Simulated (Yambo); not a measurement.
System: zincblende BN, space group F-43m, 2 atoms in the primitive cell; cubic a = 3.626 Å. Starting point: PBEsol, PseudoDojo 0.4.1 SR PBEsol standard, no spin polarisation, no spin-orbit coupling, 6×6×6 k mesh, 1143 eV cutoff, fixed occupations (Yambo 5.3.0). Many-body step: HF with cutoff of exchange and Vxc 84 Ry.

In PBEsol the smallest gap over these k points is 4.33 eV, with direct gaps of 8.78 eV at Γ, 9.23 eV at X and 11.96 eV at L.

### What does HF give?

Over the k points that were corrected, the smallest gap goes from 4.33 eV in PBEsol (Γ to X) to 13.24 eV in HF (Γ to X), a change of +8.91 eV (+206 %). Counted from the valence top, the lowest empty level moves by +10.23 eV at Γ, +8.91 eV at X and +10.11 eV at L; over the 16 points that were corrected the shifts run from +8.91 to +10.64 eV: a spread of 1.73 eV on a mean of 9.87 eV, so one scissor shift doesn't describe this level. Only two empty levels a point were corrected, so a higher one could drop under them. At (0.00, 0.17, −0.17) two empty levels change order: the one that is lowest in PBEsol moves by +10.78 eV. The top filled level also moves against the valence top, by −1.60 eV at (0.17, −0.50, −0.33).

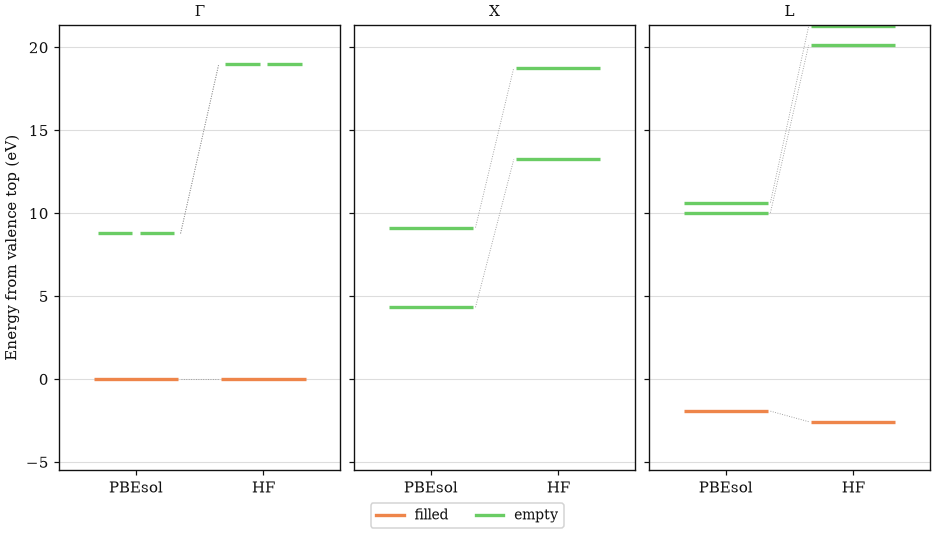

Levels at Γ, X and L in PBEsol and in HF, each set counted from its own valence top. Only the states that were corrected are drawn, so degenerate partners can be missing.

```csv
k point,PBEsol direct gap (eV),HF direct gap (eV)
Γ,8.78,19.01
X,9.23,19.66
L,11.96,22.71
```

Hartree-Fock has no screening and overstates gaps by far. The k mesh is coarse (spacing up to 0.50 Å⁻¹), so the values aren't converged. The usual form of BN is layered hexagonal.

Run time: the Yambo run behind this (2 atoms in its input) took 3.4 s (wall time) on one thread of AMD EPYC 7R43 (Zen 3). The host was shared, so the time is rough. The ground-state run before it isn't counted.
